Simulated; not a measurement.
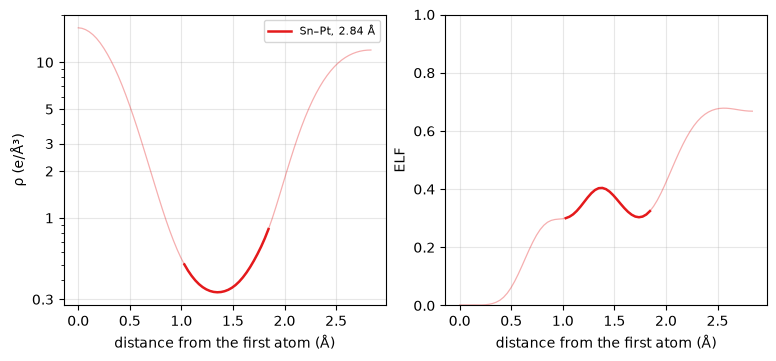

Figure. Sn2Pt. Valence charge density (pseudo) and ELF along straight lines between neighbouring atoms. Thin, pale parts lie inside the atomic spheres.

Space group Fm-3m.

Theory: DFT PBE, scalar-relativistic, plane waves, PAW.

Core electrons are frozen (PAW), and the valence fields are smoothed inside the atomic spheres.

Question: What can be read from the curves?

Answer: Sn–Pt (2.84 Å): ρ is about 0.34 e/Å³ halfway; the ELF is about 0.40 at the midpoint.

Run time: a run of the PBE cell relaxation behind this took 9.2 s of wall time on 4 threads of Intel Xeon 6975P-C (Granite Rapids). Shared host; development build.
